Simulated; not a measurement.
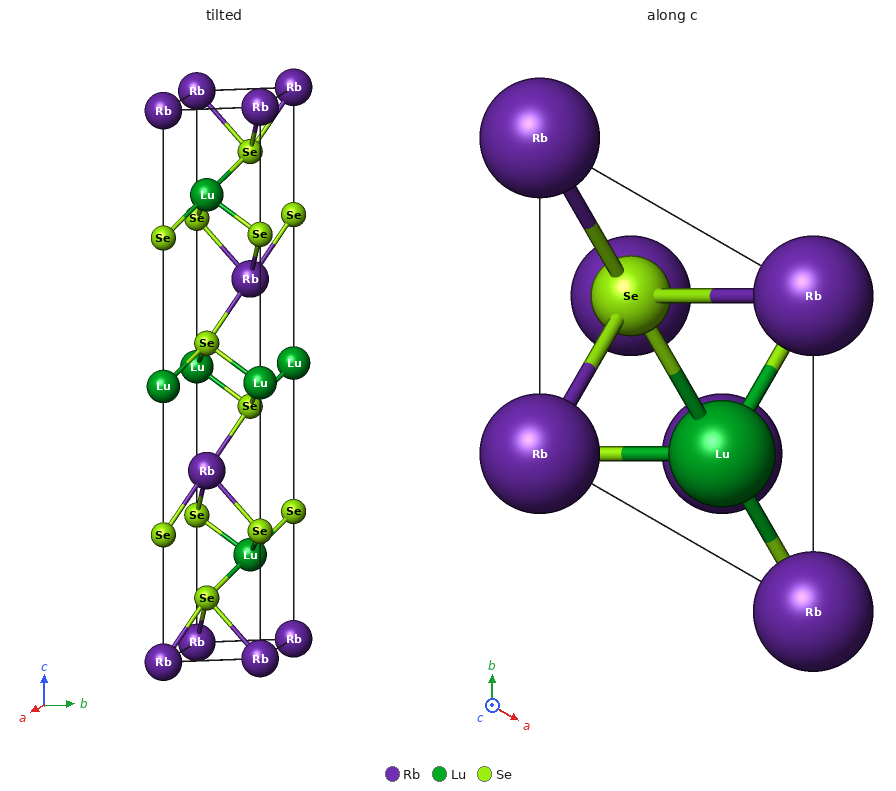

Structure drawing (ball-and-stick), viewed slightly off an axis and along the c axis. The edges of the conventional unit cell are marked.

Determine the stoichiometry.

RbLuSe2. The cell holds 3 Rb, 3 Lu, 6 Se, counting shared atoms by their share.

What kind of lattice is this?

Rhombohedral (trigonal R) lattice; the crystal system is trigonal.

Describe the connectivity.

With all bonds counted the structure is a three-dimensional framework. Leaving out the bonds to Rb, what remains is LuSe2 layers parallel to (001).

The starting point was a measured structure from the Crystallography Open Database. Earlier steps of the study may have refined or changed the cell and positions. It was set up as input for a calculation with the program.

Run time: the PBE0 single point behind this was stopped at its time limit after 16 min of wall time on 2 threads of Intel Xeon Platinum 8488C (Sapphire Rapids). Shared host; development build.
